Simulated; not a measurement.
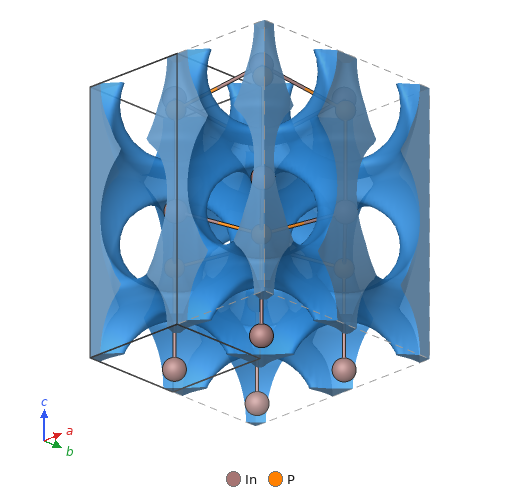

The blue surface encloses the points that the centre of a probe sphere of radius 0.60 Å can occupy in InP (P6_3mc), computed on a grid of about 0.12 Å (2×2×1 cells shown, view from a free direction; pale faces close the region where the box cuts it).

Atoms are hard spheres with covalent radii (Cordero): In 1.42 Å, P 1.07 Å.

Origin of the cell: the geometry relaxed with DFT PBE, scalar-relativistic, plane waves, PAW.

```xyz
4
Lattice="4.2083 0.0000 0.0000 -2.1041 3.6445 0.0000 0.0000 0.0000 6.8992" Properties=species:S:1:pos:R:3 pbc="T T T"
In    2.1041    1.2148    3.4501
In    0.0000    2.4296    0.0005
P     2.1041    1.2148    6.0363
P     0.0000    2.4296    2.5867
```

> Do these regions connect?

Where they connect, they form a three-dimensional network.

> What share of the cell can the probe's centre reach?

About 22 % of the volume (23 Å³ of 105.8 Å³).

> Give the largest included and the largest free sphere.

The largest sphere that fits anywhere has a diameter of 3.05 Å; the largest that can travel through the crystal, about 2.0 Å.

> How does the connectivity change as the probe shrinks?

Below a radius of about 1.01 Å the space forms one-dimensional channels along [001]. Below a radius of about 0.94 Å the space forms a three-dimensional network. These are grid estimates, good to about 0.05 Å.

Timing: a run of the PBE cell relaxation behind this (4 atoms in its input) took 35 s on one thread of Intel Xeon Platinum 8488C (Sapphire Rapids), with a peak memory of 0.44 GiB. The command was `dft run input.yaml --threads 1 --pin off --max-ram 2560MiB --backend cpu --events-out ev --progress --plain --runs-dir out`. The host was shared, and the program was a development build.
